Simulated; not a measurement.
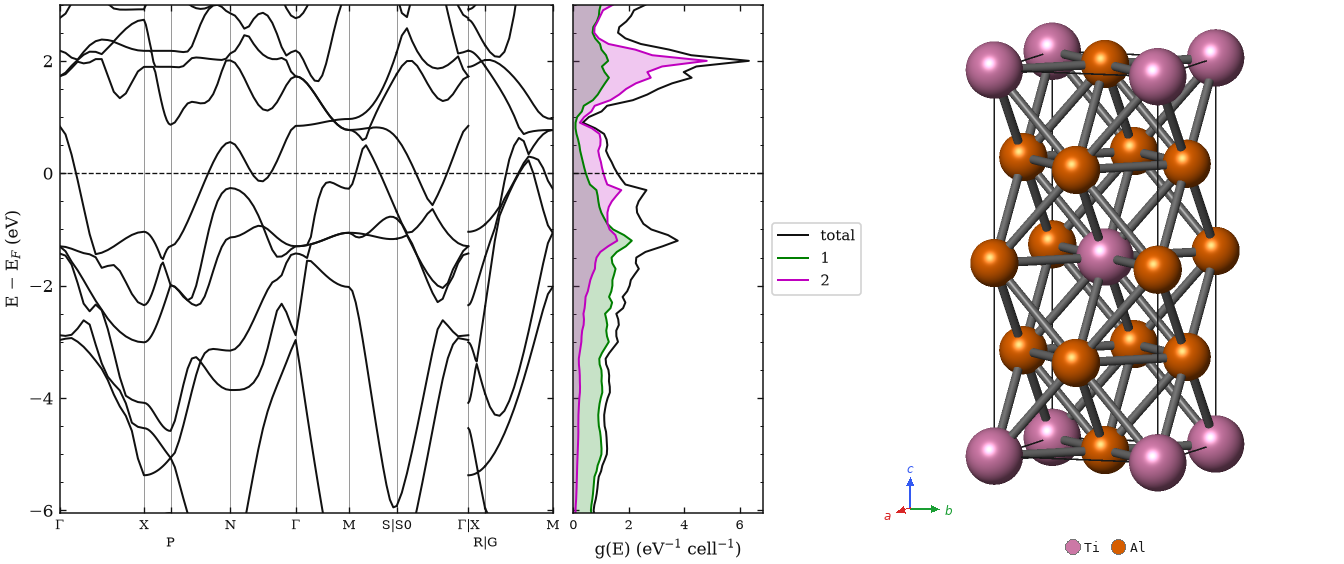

Band structure and density of states, beside the structure. Energies are counted from the Fermi level. The partial curves are projected on Löwdin-orthogonalised atomic shells.

The material is TiAl₃, space group I4/mmm (No. 139), 4 atoms in the cell.

Level of theory: DFT r2SCAN, scalar-relativistic, plane waves, PAW, no spin polarisation, 16×16×16 k mesh, 500 eV cutoff.

**The numbered curves are projections. Which is which? The candidates: Al, Ti.**

1 is Al; 2 is Ti.

**Metal, semiconductor or insulator?**

A metal: 3 bands cross the Fermi level along this path.

Run time: a run of the r2SCAN single point behind this (4 atoms in its input) took 4.1 min of wall time on one thread of AMD EPYC (Zen 3), with a peak memory of 1.4 GiB. The host was shared, and the program was a development build.
